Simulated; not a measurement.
Here is a crystal structure:

```xyz
4
Lattice="3.7996 0.0000 0.0000 0.0000 3.7996 0.0000 0.0000 0.0000 3.7996" Properties=species:S:1:pos:R:3 pbc="T T T"
W     0.0000    0.0000    0.0000
O     0.0000    0.0000    1.8998
O     0.0000    1.8998    0.0000
O     1.8998    0.0000    0.0000
```

> Say what kind of structure these coordinates give.

The stoichiometry is WO3. The lattice is primitive cubic and the space group Pm-3m (No. 221). The arrangement is known as ReO₃ type. Counting shared atoms by their share gives 1 W, 3 O, or 4 atoms. W is linked to six O in an octahedral arrangement at 1.90 Å. O is linked to two W in a linear arrangement at 1.90 Å. The bonds build a three-dimensional framework.

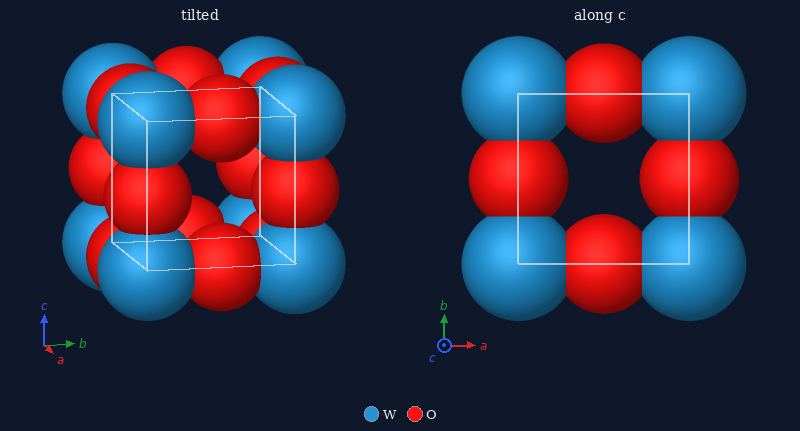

Figure: space-filling view slightly off an axis and along the c axis. The conventional unit cell is drawn as a box.

The cell started as a structure based on an entry of the Materials Project. Earlier steps of the study may have refined or changed the cell and positions. It was the input of a calculation with the program.

The PBEsol single point behind this (12 atoms in its input) needed 4.4 s (wall time) on 4 threads of Intel Xeon Platinum 8375C (Ice Lake), with a peak memory of 0.66 GiB. The host was shared, and the program was a development build.
